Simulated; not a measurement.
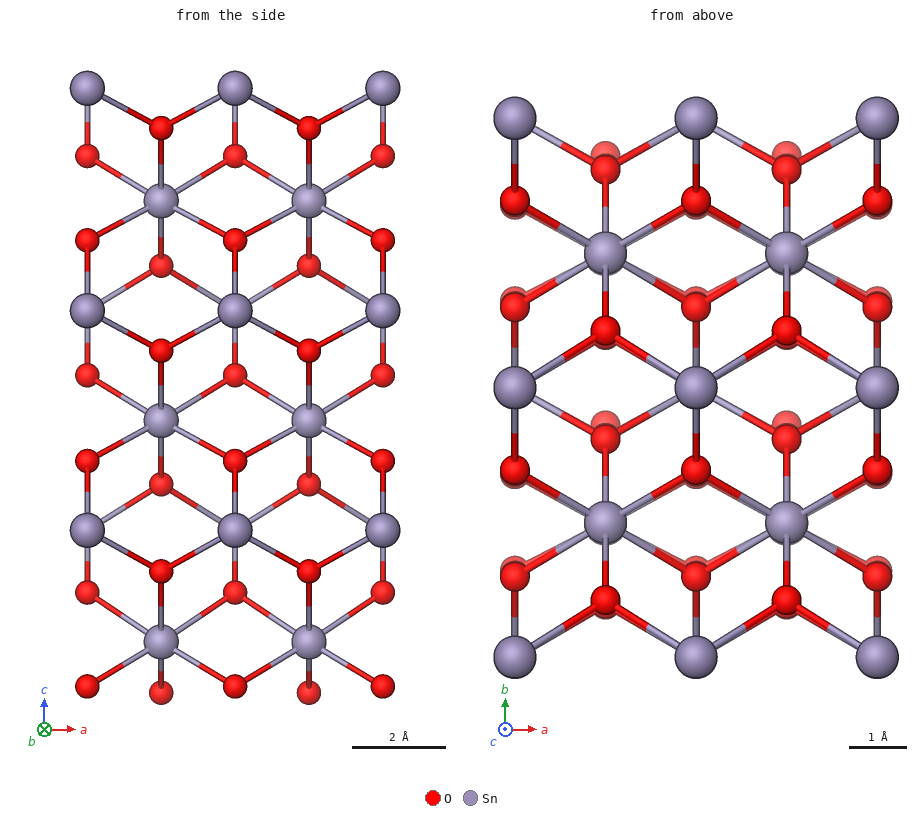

A ball-and-stick picture of a periodic slab, seen from the side and from above. The surface normal points up in side views; the vacuum is left out. 2×2 cells are drawn in the plane, with atoms at the edges repeated.

The cell holds 6 Sn, 12 O. The slab was cut from bulk SnO2 (P4_2/mnm).

Question: How is each face terminated?

Answer: The top face ends in Sn, the bottom face in O. The faces differ, so the slab can carry a dipole.

Question: How far apart are the outermost atoms along the normal?

Answer: About 13 Å from the lowest to the highest atom.

Question: On which plane does the slab lie?

Answer: (1 0 0).

Computational set-up: DFT r2SCAN, scalar-relativistic, plane waves, PAW, 500 eV cutoff, an 8×6×1 k-point grid, Gaussian smearing of 0.05 eV, no spin polarisation.

Question: Predict the work functions of both surfaces.

Answer: 5.39 eV at the top and 9.49 eV at the bottom.

The structure was taken from a structure based on an entry of the Materials Project, from which, or from its relaxed cell, a slab was cut. The atoms were relaxed in a fixed cell with DFT r2SCAN, scalar-relativistic, plane waves, PAW.

The r2SCAN relaxation behind this (18 atoms in its input) needed 19 min of wall time on 2 threads of Intel Xeon at 2.7 GHz, with a peak memory of 2.2 GiB. The command was `dft run input.yaml --threads 2 --pin off --max-ram 5120MiB --backend cpu --events-out ev --progress --plain --runs-dir out`. The host was shared, so the time is rough. The program was a development build.
